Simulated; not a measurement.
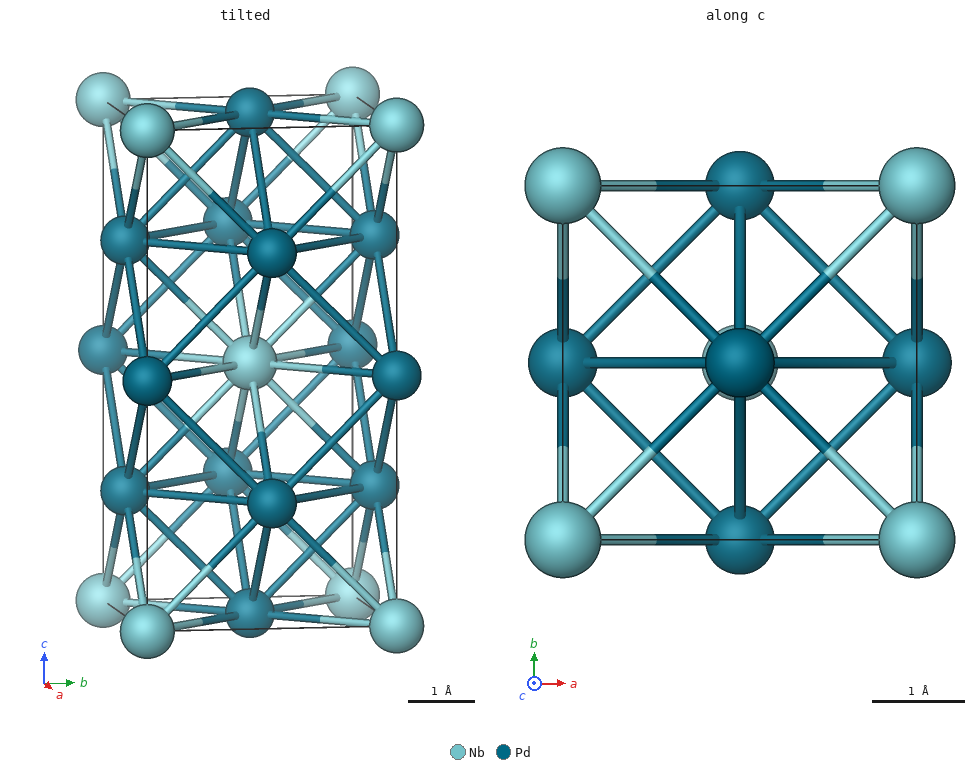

View slightly off an axis and along the c axis, drawn as a ball-and-stick model. Lines trace the edges of the simulation cell.

Input for the calculation:
```yaml
crystal:
  lattice:
    - [3.877457442, 0.0, 0.0]
    - [0.0, 3.877457442, 0.0]
    - [0.0, 0.0, 7.7270149472]
  atoms:
    - { symbol: Nb, position: [0.0, 0.0, 0.0] }
    - { symbol: Nb, position: [0.5, 0.5, 0.5] }
    - { symbol: Pd, position: [0.0, 0.5, 0.25] }
    - { symbol: Pd, position: [0.5, 0.0, 0.25] }
    - { symbol: Pd, position: [0.5, 0.5, 0.0] }
    - { symbol: Pd, position: [0.5, 0.0, 0.75] }
    - { symbol: Pd, position: [0.0, 0.5, 0.75] }
    - { symbol: Pd, position: [0.0, 0.0, 0.5] }
basis:
  ecutwfc: 420
kpoints:
  mp_grid: { grid: [10, 10, 6] }
hamiltonian:
  xc: pbesol
scf:
  occupations: { method: gaussian, width: 0.1 }
output:
  forces: true
  stress: true
  eigenvalues: true
  write_density: true
  write_potential: true
  elf: true
  volumetric_format: npy
```
Run as:
```sh
dft run input.yaml --threads 1 --pin off --max-ram 2560MiB --backend cpu --events-out ev --progress --plain --runs-dir out
```

Theory: DFT PBEsol, scalar-relativistic, plane waves, PAW. Numerical settings: a 420 eV plane-wave basis, 10×10×6 k-points, Gaussian smearing of 0.1 eV, no spin polarisation.

Classify it as metallic or gapped, with the value.

No gap: in this calculation bands cross the Fermi level.

What pressure does the calculation give for this cell?

The computed pressure is 7.5 GPa (compressed: it would expand). The stress isn't hydrostatic: its largest component is 10.7 GPa in size.

The structure was taken from a structure as deposited in the Crystallography Open Database. Later steps of the study changed the cell or its atoms. The program was used for an electronic-structure calculation on it.

At this level of theory the run's own cell isn't at rest (compressed, at 8 GPa), so its distances can differ from those at equilibrium, the more so the softer the solid.

Timing: the PBEsol single point behind this (8 atoms in its input) took 48 s of wall time on one thread of Arm Neoverse V2, with a peak memory of 0.75 GiB. The host was shared, and the program was a development build.
